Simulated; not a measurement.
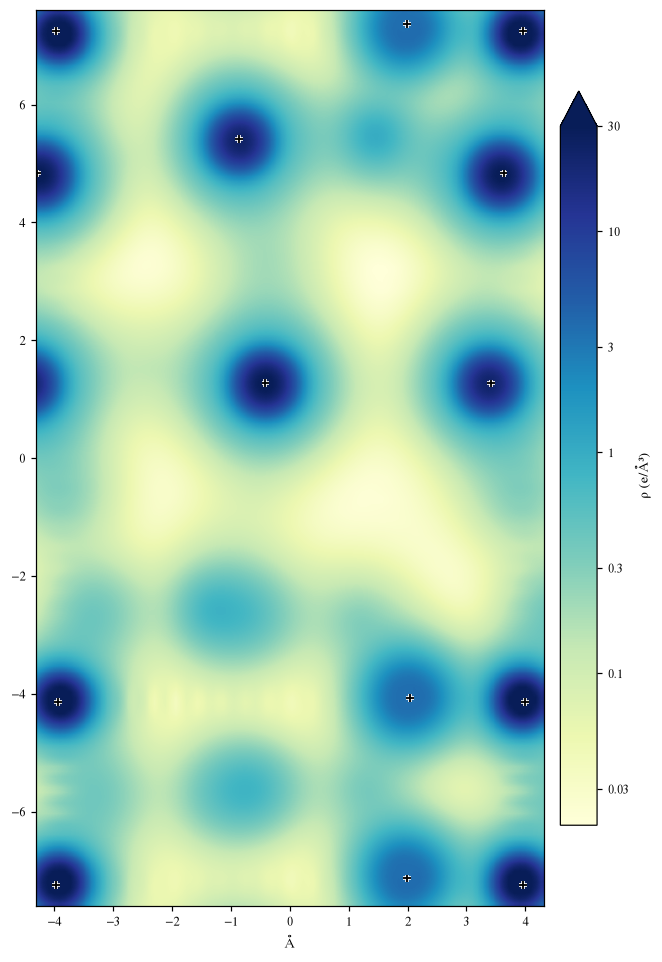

The valence electron density on a plane through atoms (crosses mark nuclei in the plane).

Level of theory: DFT LDA, scalar-relativistic, plane waves, PAW.

Candidates:
A. Ga₅As₂N₃ (interface cell), a = 5.60 Å, b = 7.92 Å, c = 14.50 Å, α = 90.00°, β = 90.00°, γ = 90.00°. 
B. BAs, a = 4.73 Å, b = 4.73 Å, c = 4.73 Å, α = 90.00°, β = 90.00°, γ = 90.00°. Space group F-43m.

Which system is this?

Candidate A: Ga₅As₂N₃ on the (100) plane of the calculation cell, which holds As, Ga and N.

Cost: of two timed runs behind this (LDA cell relaxation), the shorter needed 22 s of wall time and the longer 53 min, on 1 to 8 threads of Intel Xeon at 2.5 GHz (Skylake/Cascade Lake) or Intel Xeon at 2.7 GHz. Shared hosts; development build.
